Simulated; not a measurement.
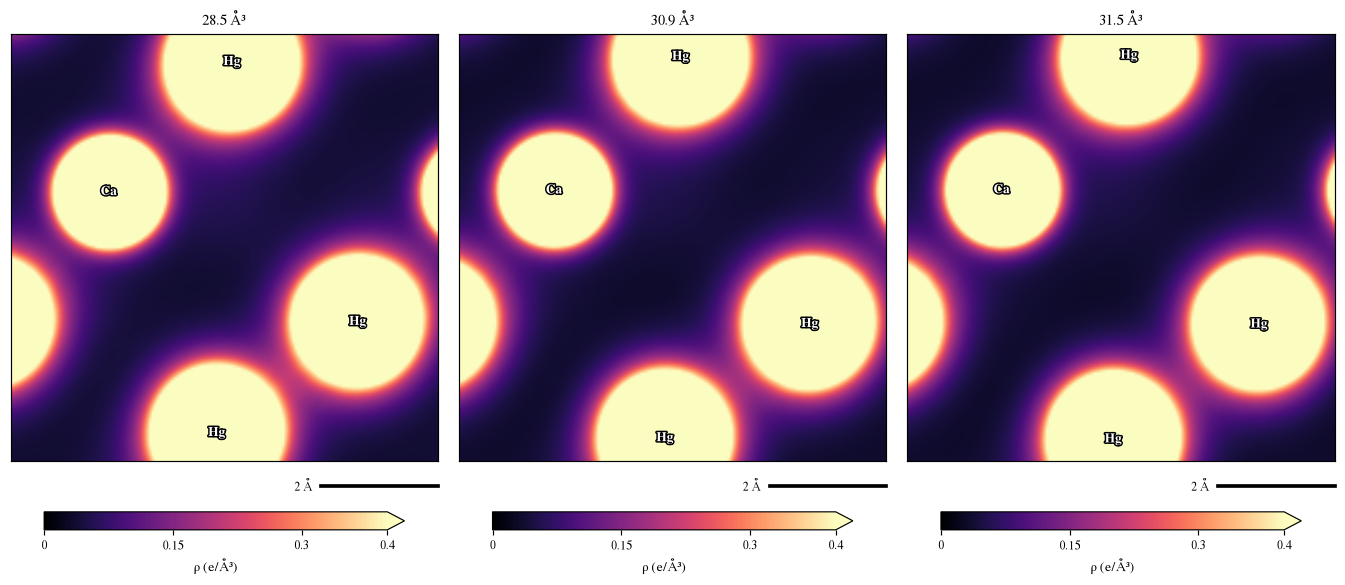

CaHg₂. The valence charge density (pseudo) of cells scaled evenly to different volumes (given per atom above each panel), on the (111) plane of each (indices in the axes of the cell below), at one length scale and on one colour scale.

A structure from a database of computed crystals, not necessarily the ambient phase.

Theory: Kohn-Sham DFT of a periodic cell, PBE, built-in PAW.

In a PAW calculation such maps are meaningful between the atoms, not at the nuclei.

The largest cell:

```xyz
3
Lattice="5.5118 0.0000 0.0000 -2.7559 4.7734 0.0000 0.0000 0.0000 3.6603" Properties=species:S:1:pos:R:3 pbc="T T T"
Hg    0.0000    3.1823    0.1946
Hg    2.7559    1.5911    3.4657
Ca    0.0000    0.0000    0.0000
```

| volume (Å³/atom) | Ca–Hg contact in the plane (Å) | ρ at its midpoint (e/Å³) | pressure (GPa) | 
| --- | --- | --- | --- |
| 28.47 | 3.063 | 0.162 | 2.1 | 
| 29.68 | 3.106 | ? | ? | 
| 30.89 | 3.148 | 0.143 | −0.3 | 
| 31.50 | 3.168 | 0.138 | −0.7 | 
| 32.10 | 3.188 | 0.134 | −1.0 | 

Q: Estimate the missing row, and compare with the calculation.

A: Over the known rows ln ρ falls by 1.52 per Å of Ca–Hg distance (a least-squares line), which gives 0.152 e/Å³ at 3.106 Å; the calculation gives 0.151 e/Å³. For the pressure, a straight line in volume between the neighbouring rows gives 0.9 GPa; the calculation gives 0.7.

Cost: 5 timed runs behind this (PBE single point; inputs of 3 atoms) took 2 to 2.6 s of wall time each (median 2.3 s), on 2 threads of Intel Xeon 6975P-C (Granite Rapids). Launch command: `dft run input.yaml --threads 2 --pin off --max-ram 5120MiB --backend cpu --events-out ev --progress --plain --runs-dir out`. The hosts were shared, and the program was a development build.
